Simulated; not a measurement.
System: BaCeO3.

Input file:

```
crystal:
  lattice:
    - [3.14129676, 1.81362853, 5.11694269]
    - [-3.14129676, 1.81362853, 5.11694269]
    - [0.0, -3.62725706, 5.11694269]
  atoms:
    - { symbol: Ba, position: [0.75, 0.75, 0.75] }
    - { symbol: Ba, position: [0.25, 0.25, 0.25] }
    - { symbol: Ce, position: [0.0, 0.0, 0.0] }
    - { symbol: Ce, position: [0.5, 0.5, 0.5] }
    - { symbol: O, position: [0.29914, 0.20086, 0.75] }
    - { symbol: O, position: [0.20086, 0.75, 0.29914] }
    - { symbol: O, position: [0.75, 0.29914, 0.20086] }
    - { symbol: O, position: [0.70086, 0.79914, 0.25] }
    - { symbol: O, position: [0.79914, 0.25, 0.70086] }
    - { symbol: O, position: [0.25, 0.70086, 0.79914] }
basis:
  ecutwfc: 420
kpoints:
  mp_grid: { grid: [6, 6, 6] }
hamiltonian:
  xc: pbesol
scf:
  occupations: { method: gaussian, width: 0.02 }
output:
  forces: true
  stress: true
  eigenvalues: true
  write_density: true
  write_potential: true
  elf: true
  volumetric_format: npy
relax:
  adjacent_minimum: "off"
  f_tol: 0.005
  max_steps: 80
  cell: { stress_tol: 0.05 }
```

Command:

```sh
dft run input.yaml --threads 8 --pin off --max-ram 14336MiB --backend cpu --events-out ev --progress --plain --runs-dir out
```

Below, planes, directions and counts refer to the conventional cell (a = 6.23 Å, b = 6.23 Å, c = 14.98 Å, α = 90.00°, β = 90.00°, γ = 120.00°).

The fields are those of the relaxed geometry.

Space group R-3c; computed without spin polarisation; no Hubbard U on the f states and no spin–orbit coupling.

Computed with DFT PBEsol, scalar-relativistic, plane waves, PAW.

**What will maps of the valence pseudo-density and electron localisation function show?**

Ba–O (2.65 Å): ρ at the midpoint is about 0.28 e/Å³; the ELF is about 0.15 at the midpoint; a closed-shell, largely ionic contact.

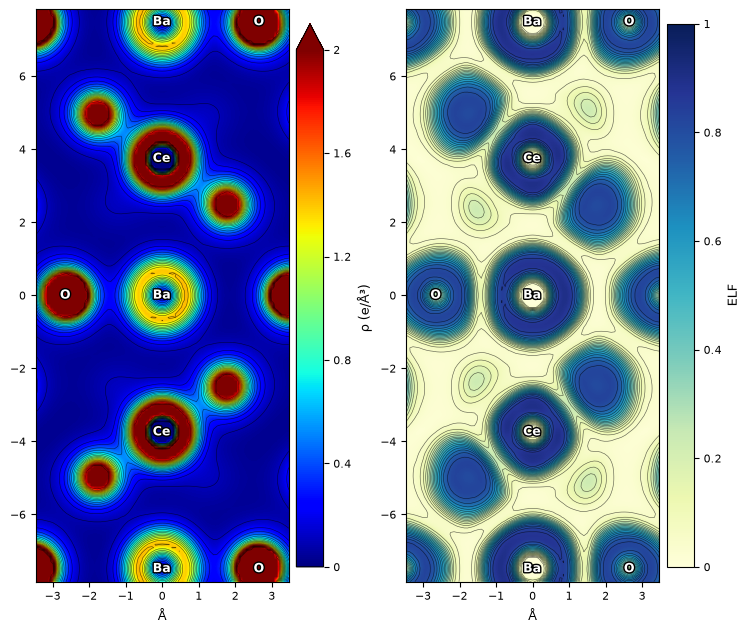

Computed valence pseudo-density and electron localisation function on the (010) plane of the conventional cell, in this order. Atoms just off the plane (O, 0.5 Å away) can leave unmarked features too.

Core electrons are frozen (PAW), and the valence fields are smoothed inside the atomic spheres.

A run of the PBEsol cell relaxation behind this (10 atoms in its input) took 30 s of wall time on 8 threads of Arm Neoverse V1, with a peak memory of 1 GiB. The host was shared, so the time is rough. The program was a development build.
